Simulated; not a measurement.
System: BP, space group F-43m (No. 216).

Structure:
```xyz
2
Lattice="0.0000 2.2690 2.2690 2.2690 0.0000 2.2690 2.2690 2.2690 0.0000" Properties=species:S:1:pos:R:3 pbc="T T T"
P     3.4035    3.4035    3.4035
B     0.0000    0.0000    0.0000
```

How it was computed, with an electronic-structure code: plane-wave DFT, no spin polarisation; elastic constants in Voigt order on the axes of the given cell. Level: LDA.

- k mesh: 7×7×7
- occupations: fixed
- potentials: built-in PAW
- wave cutoff: 420 eV
- density cutoff: 1680 eV
- program settings: xc grid level 1

Describe the result: the sound velocities against the direction of travel in the xz plane, from the elastic constants and the density.

Along x the longitudinal wave runs at 10.58 km/s and the transverse ones at 7.84 and 7.84 km/s, the same along y and z; along x + y they run at 11.35, 7.84 and 6.69 km/s (density 2.97 g/cm³). Over all directions E runs from 310 to 394 GPa, a ratio of 1.27. E is 310 GPa along x, y and z alike, and 394 GPa along the body diagonal x + y + z. The Hill averages are K = 155 GPa and G = 161 GPa; K/G = 0.97.

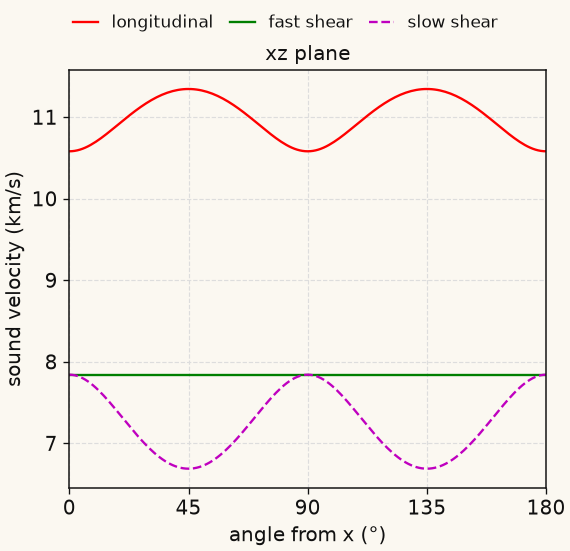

Limits of the calculation: cell stressed by over 3 GPa.

The LDA elastic-constant run behind this (2 atoms in its input) took 5.5 s (wall time) on 2 threads of Intel Xeon at 2.7 GHz, with a peak memory of 0.33 GiB. Launch command: `dft run input.yaml --threads 2 --pin off --max-ram 5632MiB --backend cpu --events-out ev --progress --plain --runs-dir out`. The host was shared, so the time is rough. The program was a development build.
